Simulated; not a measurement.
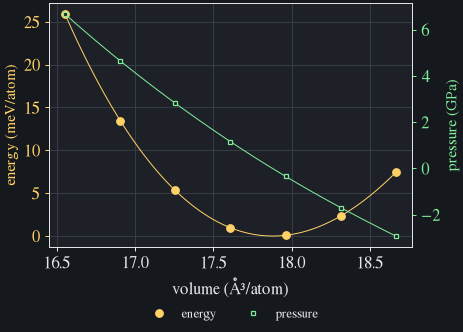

The plot gives the computed energy and pressure against volume for MgS, space group Fm-3m (No. 225).

The given structure:
```cif
data_structure
_symmetry_space_group_name_H-M 'P 1'
_symmetry_Int_Tables_number 1
_cell_length_a 3.6793
_cell_length_b 3.6793
_cell_length_c 3.6793
_cell_angle_alpha 60.000
_cell_angle_beta 60.000
_cell_angle_gamma 60.000
_cell_volume 35.22
loop_
_atom_site_label
_atom_site_type_symbol
_atom_site_fract_x
_atom_site_fract_y
_atom_site_fract_z
_atom_site_occupancy
S1 S 0.50000 0.50000 0.50000 1
Mg1 Mg 0.00000 0.00000 0.00000 1
```

How it was computed, with an electronic-structure code: plane-wave DFT, no spin polarisation; energies at scaled volumes of the given cell, shape and fractions fixed, counted from the fit's minimum, third-order Birch-Murnaghan fit. Level: PBE.

k mesh 9×9×9; occupations Fermi–Dirac; smearing width 0.05 eV; potentials built-in PAW; wave cutoff 420 eV; density cutoff 1680 eV.

Q: How stiff is the solid, and where is its volume at rest?

A: A third-order Birch–Murnaghan fit gives V0 = 17.88 Å³/atom, B0 = 74 GPa and B′ = 4.1.

Q: Read off the course of the pressure.

A: It falls from 6.67 GPa at volume 16.55 Å³/atom to −2.92 GPa at 18.67 Å³/atom, and changes sign near 17.88 Å³/atom.

Run time: a run of the PBE equation of state behind this (2 atoms in its input) took 6.5 s (wall time) on one thread of Intel Xeon at 2.3 GHz. The host was shared, and the program was a development build.
